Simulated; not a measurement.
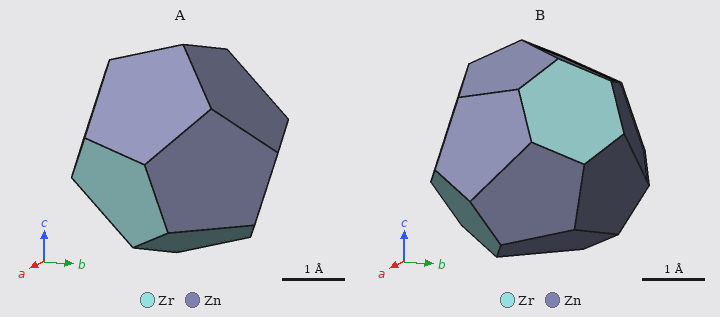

Computed Voronoi cells of the 2 sites of this structure, drawn to one scale and in one orientation; each face has the colour of the neighbour behind it.

ZrZn2, space group Fd-3m:1 (No. 227), a = 7.343 Å, b = 7.343 Å, c = 7.343 Å, α = 90.00°, β = 90.00°, γ = 90.00°

| site | Wyckoff | x | y | z |
| --- | --- | --- | --- | --- |
| Zr | 8a | 0.5000 | 0.0000 | 0.5000 |
| Zn | 16d | 0.1250 | 0.6250 | 0.1250 |

Source: the geometry relaxed with DFT r2SCAN, scalar-relativistic, plane waves, PAW.

Question: Which cell belongs to which site?

Answer: A is Zn (12 faces above 1 % of the solid angle, 15.3 Å³, mostly facing Zn); B is Zr (16 faces above 1 % of the solid angle, 18.8 Å³, mostly facing Zn).

Timing: the r2SCAN cell relaxation behind this (6 atoms in its input) took 71 s (wall time) on one thread (processor not recorded). The program was a development build.
